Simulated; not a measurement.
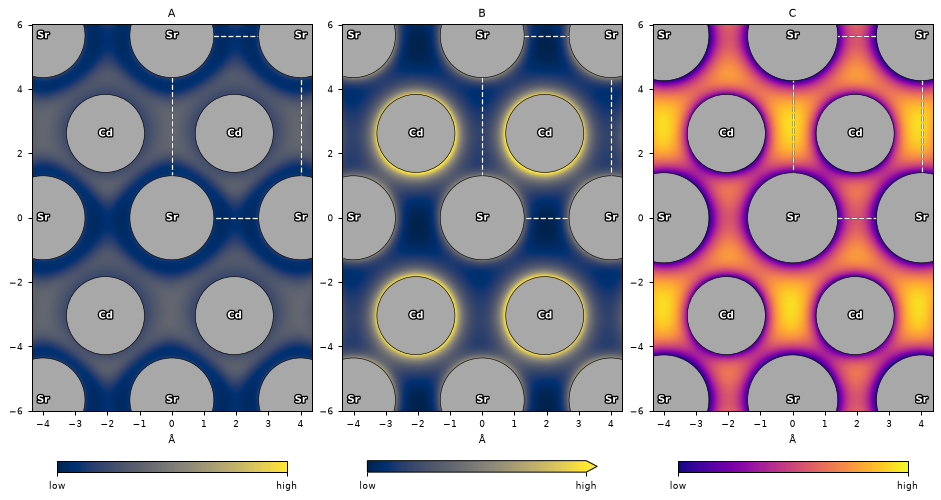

SrCd: 3 fields on the (11̄0) plane of the conventional cell, with unlabelled colour scales. Grey discs cover the atomic cores.

Space group P1; changed on purpose from its base cell (one atom moved); not relaxed (largest force 0.4 eV/Å).

The calculation used an electronic-structure code, DFT PBEsol, scalar-relativistic, plane waves, PAW.

```yaml
crystal:
  lattice:
    - [4.00300, 0.00000, 0.00000]
    - [0.00000, 4.00300, 0.00000]
    - [0.00000, 0.00000, 4.00300]
  atoms:
    - { symbol: Sr, position: [0.54698, 0.52693, 0.51506] }
    - { symbol: Cd, position: [0.00000, 0.00000, 0.00000] }
```

The panels show electron localisation function, electrostatic potential energy of an electron and valence pseudo-density in some order. Assign them.

Answer. Panel A: electron localisation function. Panel B: valence pseudo-density. Panel C: electrostatic potential energy of an electron (low next to the atoms, rising into the space between them). From the grid: Sr–Cd (3.26 Å): the density is about 0.12 e/Å³ at the midpoint; the ELF is about 0.15 at the midpoint; no shared electron pair shows on this line. Sr–Cd (3.34 Å): ρ at the midpoint is about 0.11 e/Å³; the ELF is about 0.15 at the midpoint; no shared electron pair shows on this line.

Run time: the PBEsol single point behind this (2 atoms in its input) took 75 s (wall time) on one thread (processor not recorded). The command was `dft run input.yaml --threads 1 --pin off --max-ram 1331MiB --backend cpu --events-out ev --progress --plain --runs-dir out`. The program was a development build.
